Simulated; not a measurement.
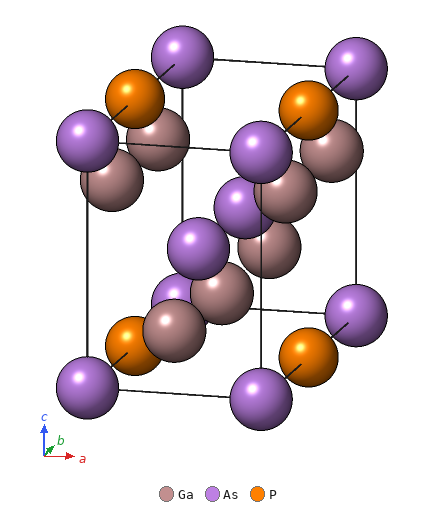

Figure: spheres-only view from a general direction. Lines trace the edges of the conventional unit cell.

### Formula?

Ga$_{4}$As$_{3}$P. The cell holds 4 Ga, 3 As, 1 P, counting shared atoms by their share.

### Lattice type?

Primitive orthorhombic.

### What space-group symmetry does the structure have?

Pmm2 (No. 25).

The structure was taken from a structure based on an entry of the Crystallography Open Database. The picture shows the end point of a geometry optimisation with the program, DFT PBE, scalar-relativistic, plane waves, PAW.

Time and hardware: the PBE cell relaxation behind this needed 4.2 min (wall time) on 2 threads of Arm Neoverse V1. Shared host; development build.
